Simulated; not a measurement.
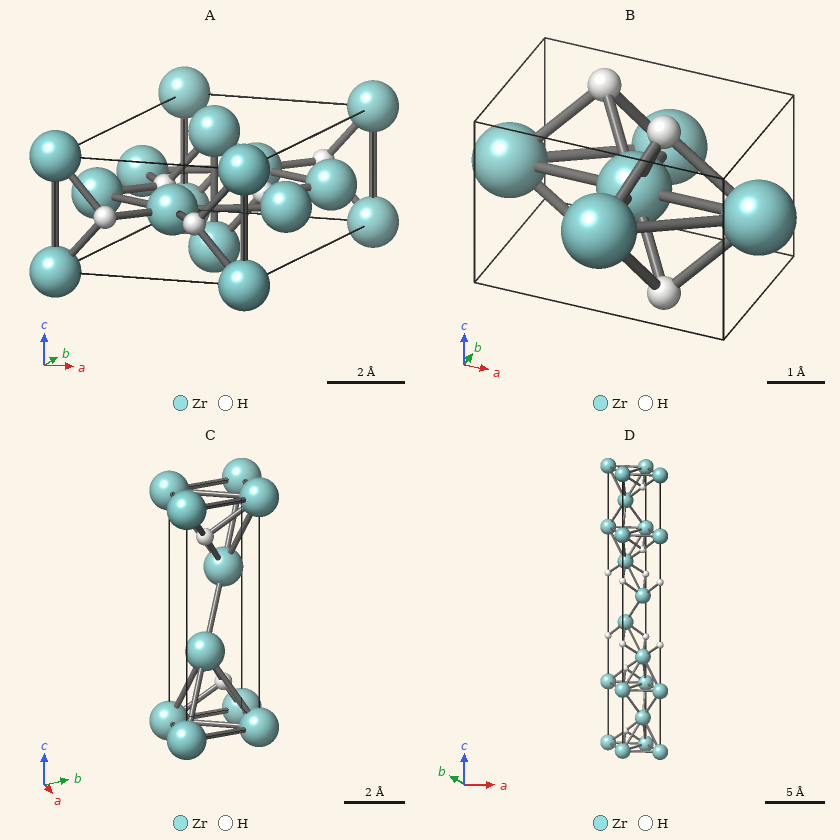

Four structures of Zr3H2, each relaxed to rest (conventional cells in solid outline, small ones repeated, each panel with its own scale). Method: DFT PBE, scalar-relativistic, plane waves, PAW, without spin polarisation.

### Name the structure in each panel.

A: 10 atoms a cell on a base-centred orthorhombic lattice, Cmmm; B: 5 atoms a cell on a primitive hexagonal lattice, P6/mmm; C: 5 atoms a cell on a primitive hexagonal lattice, P-3m1; D: 15 atoms a cell on a rhombohedral (trigonal R) lattice, R-3m.

### Rank them by energy, lowest first.

C, then A (+17 meV/atom), D (+27 meV/atom) and B (+627 meV/atom), energies at zero smearing.

### Collect the results in a table.

| panel | structure | E − E(lowest) (meV/atom) | volume (Å³/atom) | gap (eV) |
| --- | --- | --- | --- | --- |
| C | P-3m1 | 0 | 14.4 | metal |
| A | Cmmm | 17 | 15.0 | metal |
| D | R-3m | 27 | 14.5 | metal |
| B | P6/mmm | 627 | 18.1 | metal |

Some of these may be structure types tried for this composition rather than known phases, and the most stable form need not be among them. Gaps are taken on the k-mesh, the band path or extra points of each run.

Run times: 4 timed runs behind this (PBE cell relaxation; inputs of 5 to 10 atoms) needed 23 to 40 s of wall time each, on 1 to 2 threads of various Arm Neoverse and Intel Xeon processors. The hosts were shared with other jobs. The program was a development build.
